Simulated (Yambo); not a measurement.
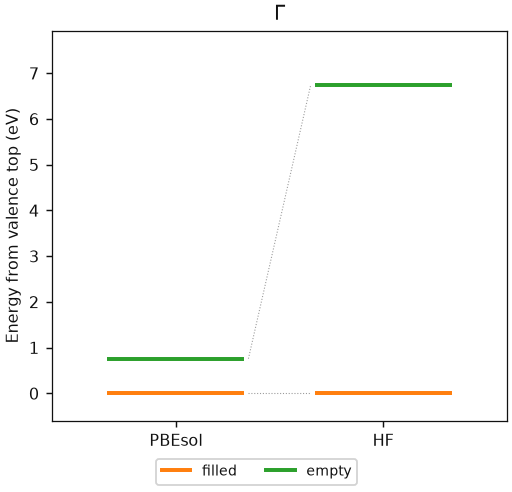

Levels at Γ in PBEsol and in HF, each set counted from its own valence top. Only the states that were corrected are drawn, so degenerate partners can be missing.

System: zincblende CdTe, space group F-43m, 2 atoms in the primitive cell; cubic a = 6.410 Å. Starting point: PBEsol, PseudoDojo 0.4 SR PBEsol stringent, no spin polarisation, no spin-orbit coupling, 4×4×4 k mesh, 1633 eV cutoff, fixed occupations (Yambo 5.3.0). Many-body step: HF with cutoff of exchange and Vxc 120 Ry.

Q: What does HF do to the gap?

A: Over the k points that were corrected, the smallest gap goes from 0.76 eV in PBEsol (direct at Γ) to 6.73 eV in HF (direct at Γ), a change of +5.97 eV (+787 %).

```csv
k point,PBEsol direct gap (eV),HF direct gap (eV)
Γ,0.76,6.73
```

Hartree-Fock has no screening and overstates gaps by far. The k mesh is coarse (spacing up to 0.42 Å⁻¹), so the values aren't converged. Spin-orbit coupling is left out, which matters for Te.

The Yambo run behind this (2 atoms in its input) took 4.7 s on one thread of Arm Neoverse V1. The host was shared with other jobs, which can slow a run. The ground-state run before it isn't counted.
